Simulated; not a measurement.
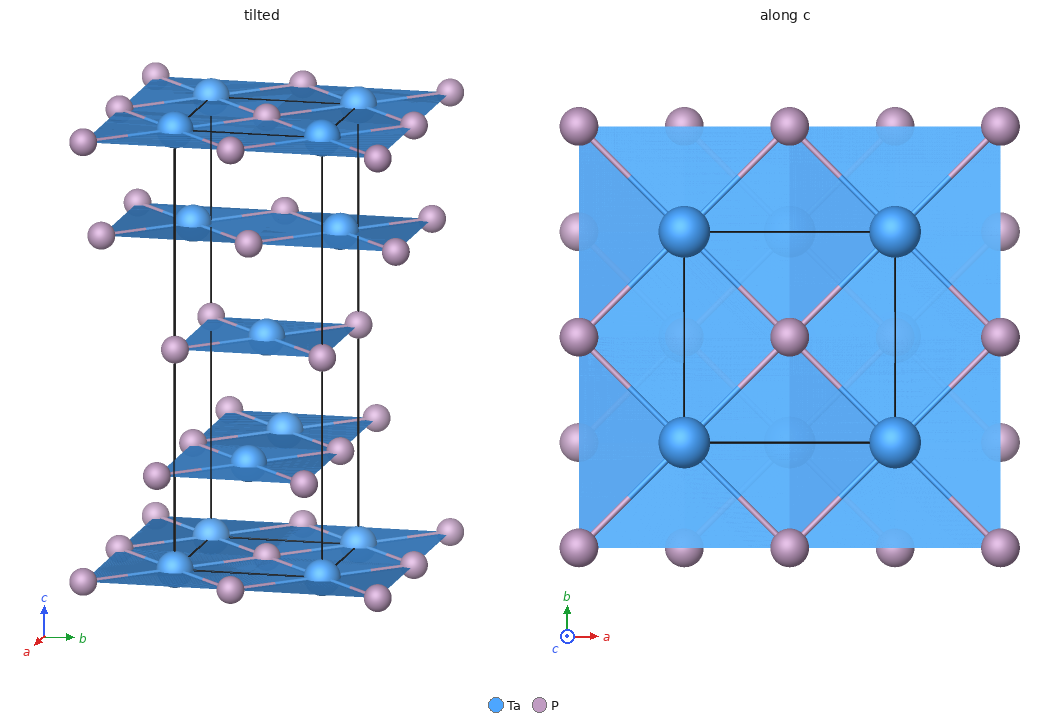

Structure drawing (polyhedral), viewed slightly off an axis and along the c axis. The edges of the conventional unit cell are marked. Some atoms of the next cells are drawn as well.

TaP, space group I4_1/amd (No. 141), a = 3.504 Å, b = 3.504 Å, c = 10.422 Å, α = 90.00°, β = 90.00°, γ = 90.00°. The structure comes from a structure as deposited in the Crystallography Open Database. Earlier steps of the study may have refined or changed the cell and positions. A calculation with the program used it as input.

This one geometry was computed with an electronic-structure code (DFT, plane waves, PAW) at four levels of theory: PBEsol, PBE, PBE with spin-orbit coupling and r2SCAN.

**Which level gives the highest pressure at this volume, and what does that say about its equilibrium volume?**

Highest: PBE (0.0 GPa) and PBE with spin-orbit coupling (-0.1 GPa), which points to the largest equilibrium volume. Lowest, with the smallest volume: PBEsol (-5.7 GPa). Levels within 0.5 GPa of each other can't be told apart.

**How does the band gap change with the level of theory?**

All levels give a metal.

**Collect the results in a table.**

| level | cutoff (eV) | k-mesh of the run's cell | gap (eV) | pressure (GPa) |
| --- | --- | --- | --- | --- |
| PBEsol | 420 | 16×16×16 | metal | -5.7 |
| PBE | 420 | 16×16×16 | metal | 0.0 |
| PBE with spin-orbit coupling | 420 | 16×16×16 | metal | -0.1 |
| r2SCAN | 500 | 16×16×16 | metal | -2.1 |

Gaps are taken on the k-mesh, the band path or extra points of each run.

Wall-clock times with 4 atoms in the input: PBEsol single point, 2.9 min; PBE single point, 3.7 min; r2SCAN single point, 4.1 min; PBE single point with spin-orbit coupling, 5.3 min. They ran on one thread of AMD EPYC 7R43 (Zen 3). Launch command: `dft run input.yaml --threads 1 --pin off --max-ram 2560MiB --backend cpu --events-out ev --progress --plain --runs-dir out`. This isn't a like-for-like benchmark. The hosts were shared, and the program was a development build.
